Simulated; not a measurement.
Input

```
crystal:
  lattice:
    - [-1.8996052401, 1.8996052401, 4.8488450591]
    - [1.8996052401, -1.8996052401, 4.8488450591]
    - [1.8996052401, 1.8996052401, -4.8488450591]
  atoms:
    - { symbol: Ti, position: [0.0, 0.0, 0.0] }
    - { symbol: Ti, position: [0.75, 0.25, 0.5] }
    - { symbol: O, position: [0.9564829889, 0.4564829889, 0.5] }
    - { symbol: O, position: [0.2064829889, 0.2064829889, 0.0] }
    - { symbol: O, position: [0.5435170111, 0.0435170111, 0.5] }
    - { symbol: O, position: [0.7935170111, 0.7935170111, 0.0] }
kpoints:
  mp_grid: { grid: [8, 8, 8] }
hamiltonian:
  xc: pbesol
scf:
  occupations: { method: fermi_dirac, width: 0.02 }
relax:
  f_tol: 0.005
  cell: {}
output:
  write_density: true
  write_potential: true
  elf: true
  volumetric_format: npy
```

Run with:

```sh
dft run input.yaml --threads 4 --pin off --max-ram 6451MiB --backend cpu --events-out ev --progress --plain --runs-dir out
```

Below, planes, directions and counts refer to the conventional cell (a = 3.77 Å, b = 3.77 Å, c = 9.55 Å, α = 90.00°, β = 90.00°, γ = 90.00°).

The fields are those of the run's last geometry, not of the input's.

Space group I4₁/amd; a structure from a database of computed crystals, not necessarily the ambient phase; started from the database structure prototype, which need not be the ambient phase; computed without spin polarisation.

Method: DFT, PBEsol, plane waves, PAW.

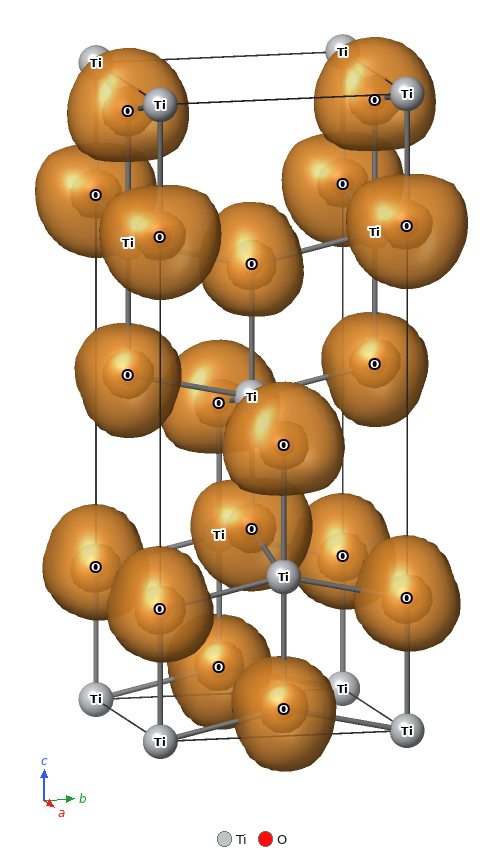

TiO2. Isosurface of the ELF at 0.7 (orange), seen slightly off an axis. Core shells and regions of very low density are left out. Sticks mark near contacts.

Core electrons are frozen (PAW), and the valence fields are smoothed inside the atomic spheres.

> What do the ELF domains correspond to?

The ELF exceeds this value in eight regions wrapped around O (the valence shell of each), counted in one cell of 12 atoms. Regions shared between cells count once. Along the contacts the grid gives the following. Ti–O (1.93 Å): the ELF peaks at about 0.80 in the valence shell of O, 0.6 Å from its nucleus, and is about 0.20 at the midpoint (no localised pair shows between them). Ti–O (1.98 Å): the ELF peaks at about 0.85 in the valence shell of O, 0.6 Å from its nucleus, and is about 0.20 at the midpoint (no localised pair shows between them).

> Metal or insulator at this level of theory?

It is gapped, with a Kohn–Sham gap of 2.2 eV on the k-point mesh, an upper bound to the gap of this method.

Run time: the PBEsol relaxation behind this (6 atoms in its input) took 16 s of wall time on 4 threads of Arm Neoverse V1, with a peak memory of 0.47 GiB. The host was shared with other jobs. The program was a development build.
